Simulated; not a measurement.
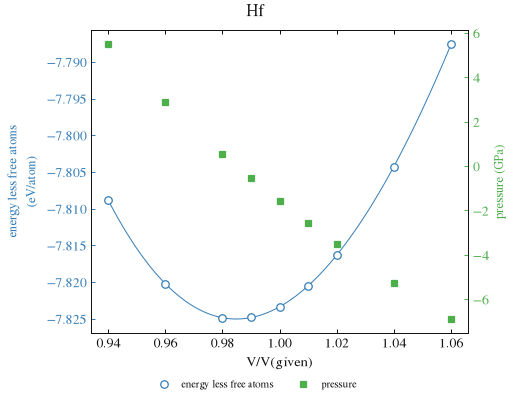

Figure. Energy less free atoms and pressure against V/V(given) for Hf, space group Fm-3m (No. 225).

V(given) is 21.88 Å³/atom.

A third-order Birch–Murnaghan fit gives V0 = 21.55 Å³/atom, B0 = 108 GPa and B′ = 3.8. The energy less free atoms is −7.8088 eV/atom at V/V(given) 0.94 and −7.7876 eV/atom at 1.06; the lowest computed point is at V/V(given) 0.98 (−7.8249 eV/atom). The pressure falls from 5.5 GPa at V/V(given) 0.94 to −6.9 GPa at 1.06, and changes sign near 0.98.

Computed with an electronic-structure code: periodic Kohn-Sham DFT of a crystal at fixed atoms, scaled to the stated factor times the given cell; pressure positive in compression, energy less spherical unpolarised free atoms. Level: PBEsol.

```
           setting              value
            method  all-electron LAPW
        relativity             scalar
            k mesh           16×16×16
       occupations        Fermi–Dirac
    smearing width            0.03 eV
basis error target    0.25 (meV/atom)
           nucleus           Gaussian
```

Cell as given: a = 3.140 Å, b = 3.140 Å, c = 3.140 Å, α = 60.00°, β = 60.00°, γ = 60.00°; 1 atom.

Note: no spin-orbit coupling on heavy atoms.

Run times: 9 timed runs behind this took 12 to 14 s of wall time each (median 13 s), on one thread of Intel Xeon 6975P-C (Granite Rapids). Launch command: `dft run input.yaml --threads 1 --pin off --max-ram 3072MiB --backend cpu --events-out ev --progress --plain --runs-dir out`. The hosts were shared, so the times are rough. The program was a development build.
